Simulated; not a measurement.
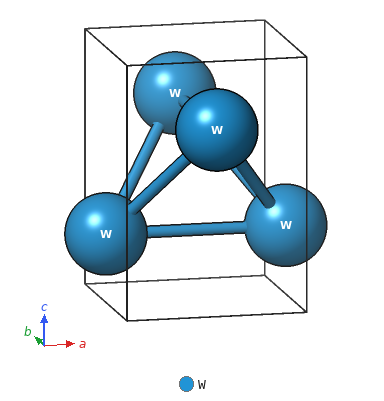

The crystal in a ball-and-stick representation, seen slightly off an axis. The lines enclose the conventional unit cell; boundary atoms appear with their images.

Question: How many atoms make up the cell?

Answer: 2 (tungsten), counting shared atoms by their share.

Question: Lattice type?

Answer: Primitive tetragonal.

Question: State the space group and its number.

Answer: P4/nmm (No. 129), with W on 2c.

Question: Is the bonded network molecular, chain-like, layered or three-dimensional?

Answer: The bonds build a three-dimensional framework.

The model was built from a structure as deposited in the Crystallography Open Database. The cell was then strained or its atoms displaced on purpose. The program was used for an electronic-structure calculation on it.

At this level of theory the run's own cell isn't at rest (force components up to 2.2 eV/Å), so its distances can differ from those at equilibrium, the more so the softer the solid.

Run time: the PBEsol single point behind this (2 atoms in its input) took 10 s of wall time on 2 threads of Arm Neoverse V2, with a peak memory of 0.57 GiB. The host was shared, and the program was a development build.
